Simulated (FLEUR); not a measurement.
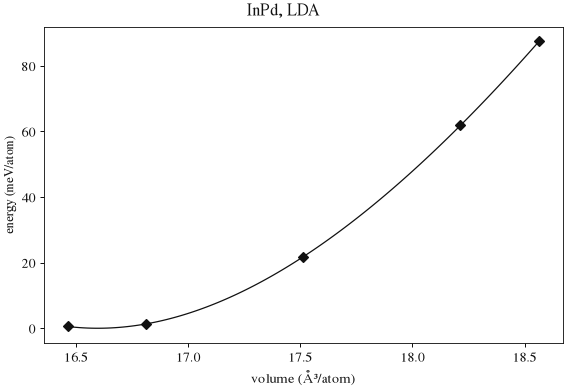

Plotted: energy against volume for InPd, space group Pm-3m (No. 221).

The given structure:
```
In Pd
1.0
     3.27188    0.00000    0.00000
     0.00000    3.27188    0.00000
     0.00000    0.00000    3.27188
In Pd
1 1
Direct
  0.00000 0.00000 0.00000
  0.50000 0.50000 0.50000
```

Computed with FLEUR MaX-R8.1 (later development tree): all-electron LAPW DFT, no spin polarisation; energies at scaled volumes of the given cell, shape and fractions fixed, counted from the fit's minimum, third-order Birch-Murnaghan fit. Level: LDA.

```json
{"setting": "k mesh", "value": "8×8×8"}
{"setting": "occupations", "value": "Fermi–Dirac"}
{"setting": "smearing width", "value": "0.05 eV"}
{"setting": "potentials", "value": "all electron"}
{"setting": "program settings", "value": "basis FLAPW, kmax 4.3 1/bohr"}
```

This calculation gives: equilibrium volume 16.60 Å³/atom and bulk modulus 157 GPa.

Now In is replaced by Cu on all its sites, which gives CuPd in the same structure. Predict the effect.

The equilibrium volume falls from 16.60 to 12.57 Å³/atom (−24 %) and the bulk modulus rises from 157 to 208 GPa (+32 %).

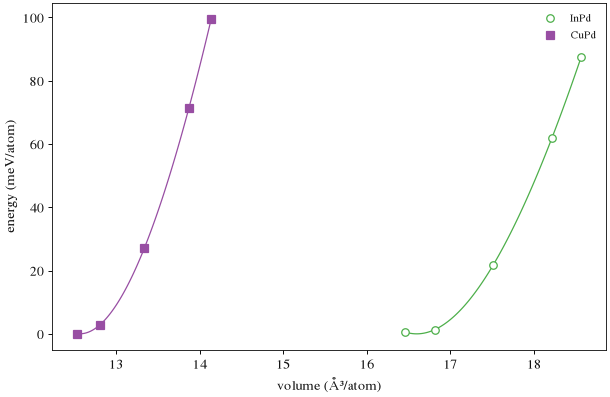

The two results together.

For CuPd, limits of the calculation: the fit and the printed pressures may not fully agree, or the minimum may lie near the end of the range.

V0 and the bulk modulus come from third-order Birch–Murnaghan fits.
